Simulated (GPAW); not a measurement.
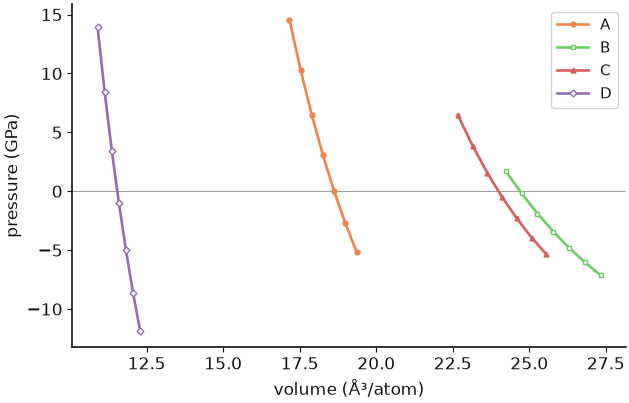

The plot gives the computed pressure against volume, with one curve for each compound, for PtS₂, Te₂Pd, Ti₂O and ZrSe₂ (all in space group P-3m1 (No. 164)). The labels are replaced by letters.

Computed with GPAW 26.7.0: PAW DFT in plane waves, on a grid or in atomic orbitals, no spin polarisation; energies at scaled volumes of the given cell, shape and fractions fixed, counted from the fit's minimum, third-order Birch-Murnaghan fit. Level: LDA.

| setting | value |
| --- | --- |
| occupations | Fermi–Dirac |
| smearing width | 0.05 eV |
| potentials | GPAW PAW data sets (gpaw data 1.2.1) |

Q: Which letter stands for which compound?

A: A: PtS2; B: ZrSe2; C: Te2Pd; D: Ti2O.

Keep in mind: spin-orbit coupling left out, heavy elements (PtS2); the atomic fractions, and in a volume scan the shape, are frozen while scaling, which makes layered, chain and framework solids too stiff.

Timing: 4 timed runs behind this (LDA equation of state; inputs of 3 atoms) took 2.4 to 7.3 min of wall time each, on one thread of Arm Neoverse V2 or Intel Xeon at 2.5 GHz (Skylake/Cascade Lake). The hosts were shared, so the times are rough.
